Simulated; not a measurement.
LiNbO2

Input file:

```
crystal:
  lattice:
    - [2.9202974785, 0.0, 0.0]
    - [-1.4601487392, 2.529051803, 0.0]
    - [0.0, 0.0, 10.5314068671]
  atoms:
    - { symbol: Li, position: [0.0, 0.0, 0.0] }
    - { symbol: Li, position: [0.0, 0.0, 0.5] }
    - { symbol: Nb, position: [0.3333333333, 0.6666666667, 0.75] }
    - { symbol: Nb, position: [0.6666666667, 0.3333333333, 0.25] }
    - { symbol: O, position: [0.3333333333, 0.6666666667, 0.1238027836] }
    - { symbol: O, position: [0.6666666667, 0.3333333333, 0.6238027836] }
    - { symbol: O, position: [0.3333333333, 0.6666666667, 0.3761972164] }
    - { symbol: O, position: [0.6666666667, 0.3333333333, 0.8761972164] }
kpoints:
  mp_grid: { grid: [12, 12, 2] }
hamiltonian:
  xc: lda
scf:
  occupations: { method: fermi_dirac, width: 0.02 }
relax:
  f_tol: 0.005
  cell: {}
output:
  write_density: true
  write_potential: true
  elf: true
  volumetric_format: npy
```

Launched as:

```sh
dft run input.yaml --threads 4 --pin off --max-ram 9216MiB --backend cpu --events-out ev --progress --plain --runs-dir out
```

Below, planes, directions and counts refer to the conventional cell (a = 2.87 Å, b = 2.87 Å, c = 10.23 Å, α = 90.00°, β = 90.00°, γ = 120.00°).

The fields are those of the relaxed geometry.

Space group P6₃/mmc; started from the measured structure prototype, which need not be the ambient phase.

These are results of DFT, LDA, plane waves, PAW, not measurements.

Q: What will maps of the valence pseudo-density and electron localisation function show?

A: Li–O (2.08 Å): ρ is about 0.27 e/Å³ halfway; the ELF peaks at about 0.85 in the valence shell of O, 0.6 Å from its nucleus, and falls to about 0 next to Li; an ionic contact with no shared pair.
The ELF has a maximum of about 0.80 in the space between the atoms, on no atom or two-centre bond.

Q: Does the calculation make it a metal, or give it a gap?

A: It is gapped, with a Kohn–Sham gap of 1.7 eV on the k-point mesh (the band edges may lie off the mesh, which would make the gap smaller).

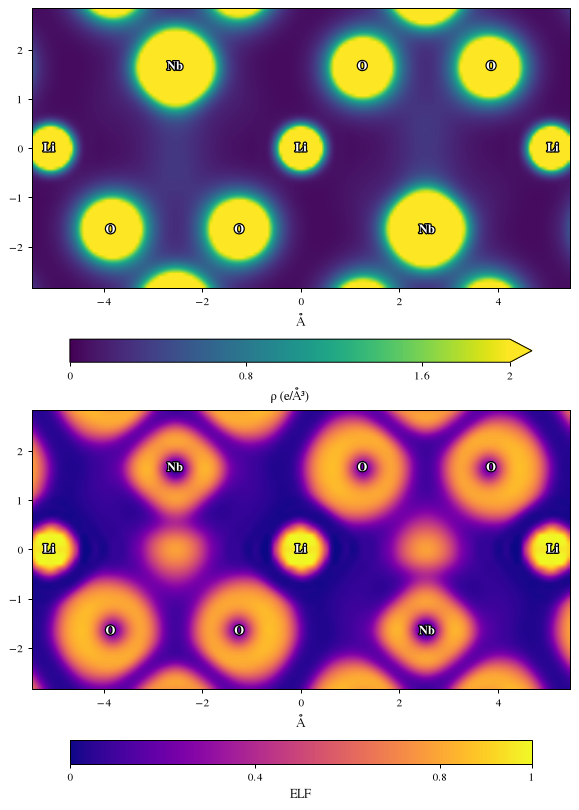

Computed valence pseudo-density and electron localisation function on the (110) plane of the conventional cell, in this order. 

Core electrons are frozen (PAW), and the valence fields are smoothed inside the atomic spheres.

Time and hardware: the LDA relaxation behind this (8 atoms in its input) needed 11 s on 4 threads of Intel Xeon Platinum 8488C (Sapphire Rapids), with a peak memory of 0.56 GiB. The host was shared with other jobs. The program was a development build.
